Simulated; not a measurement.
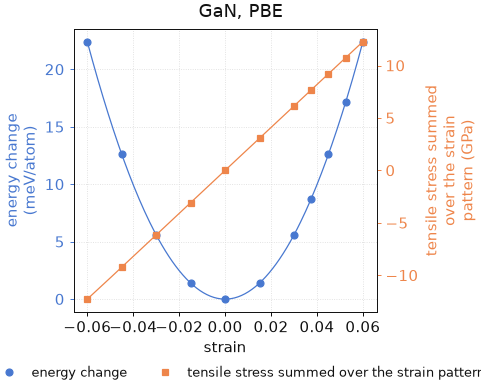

The plot gives the computed energy change and tensile stress summed over the strain pattern against strain for GaN, space group Fm-3m (No. 225).

Starting cell:
```yaml
crystal:
  lattice:
    - [0.00000, 2.13524, 2.13524]
    - [2.13524, 0.00000, 2.13524]
    - [2.13524, 2.13524, 0.00000]
  atoms:
    - { symbol: Ga, position: [0.00000, 0.00000, 0.00000] }
    - { symbol: N, position: [0.50000, 0.50000, 0.50000] }
```

Calculation: homogeneous strain of a crystal along one Voigt pattern with engineering shear, fractional coordinates fixed, by plane-wave density functional theory with PAW datasets, free energies less that of the undisturbed cell; scalar-relativistic. Level: PBE, no spin polarisation.

```
       setting                                                          value
   wave cutoff                                                         420 eV
        k mesh                                                       14×14×14
   occupations                                                       Gaussian
smearing width                                                        0.05 eV
       k shift                                         (0, 0, 0) (mesh steps)
         start                                                       as given
strain pattern  (0, 0, 0, 1, 0, 0) (xx yy zz yz xz xy with engineering shear)
```

The points at strain −0.045, −0.015, 0.03 and 0.06 follow from computed ones by symmetry.

Does the undistorted structure sit at the bottom of the curve?

Answer. Yes: the energy rises on both sides of the starting structure, which is therefore a minimum along this path.

Read off the course of the tensile stress summed over the strain pattern.

Answer. It rises from −12.3 GPa at strain −0.0600 to 12.3 GPa at 0.0600, and changes sign near 0.000.

Which elastic constant follows from the slope of the stress, and how large is it?

Answer. The slope of stress against strain at the start, which at zero pressure is the clamped-ion constant C44, is 205 GPa.

Caveats: gap closes along the scan on a mesh chosen for the insulator; reference crystal is not relaxed.

Timing: 7 of the runs behind this (PBE single point; inputs of 2 atoms) took 2.2 to 8.4 s of wall time each (median 6.8 s), on one thread (processor not recorded). The program was a development build.
